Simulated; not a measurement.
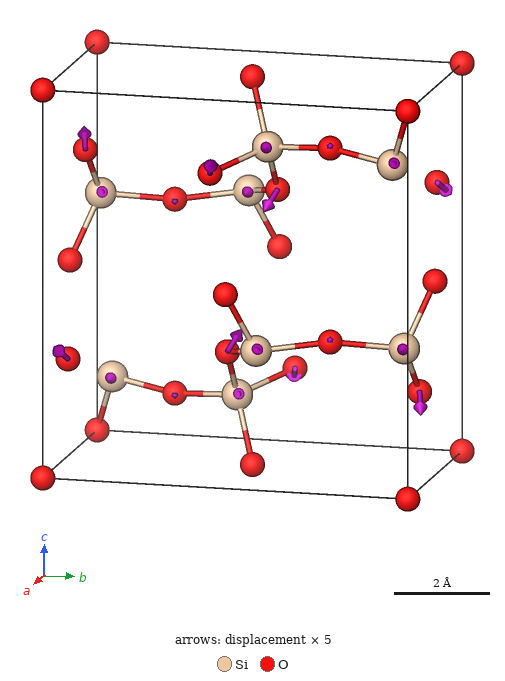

This is a relaxation of solid SiO$_{2}$ (set up in Pccn). The starting structure is drawn; purple arrows show the displacements (the part carried along by the change of the cell is left out), magnified 5 times.

The picture is a ball-and-stick view of the cell of the calculation, seen slightly off an axis.

Case: volume × 0.97, shape and atoms relaxed.

Computed with an electronic-structure code, DFT LDA, scalar-relativistic, plane waves, PAW. Set-up: plane-wave cutoff 420 eV; k-point mesh 6 × 4 × 4; occupations gaussian; smearing width 0.02 eV; no spin polarisation; cell relaxed at fixed volume; force threshold 0.01 eV/Å; at most 30 steps.

Q: What did the optimiser do to the structure, and how much energy did it gain?

A: The energy falls by 0.104 eV per cell of the calculation in 6 accepted moves (9 points after the start). Largest force component: 0.32 eV/Å at the start, 0.00073 eV/Å at the end. Pressure: 6.07 GPa at the start and 2.46 GPa at the end. The line search rejected the trial step at point 3 of the run, counted from 0. At 2 points the geometry stayed and the basis and grid were re-selected for the new cell (energy shift of 3.9 meV per cell of the calculation at most each time). The largest moves relative to the cell, 0.14 Å, are those of O atoms. Largest moves by element: O 0.14 Å, Si 0.06 Å. The drawn cell changes at constant volume: a 4.639 → 4.635 Å (−0.1 %), b 7.977 → 8.109 Å (+1.7 %), c 8.432 → 8.301 Å (−1.5 %). Near-neighbour distances that change, for instance: O–Si 1.599 → 1.614 Å, O–Si 1.582 → 1.590 Å. Among the angles between lasting bonds that change: Si–O–Si 135.1° → 132.4°. The space group stays Pccn (No. 56).

Cost: the LDA fixed-volume relaxation behind this (24 atoms in its input) needed 3.8 min of wall time on 4 threads of virtual AMD Turin (Zen 5), with a peak memory of 1.4 GiB. The command was `dft run input.yaml --threads 4 --pin off --max-ram 10240MiB --backend cpu --events-out ev --progress --plain --runs-dir out`. The host was shared, and the program was a development build.
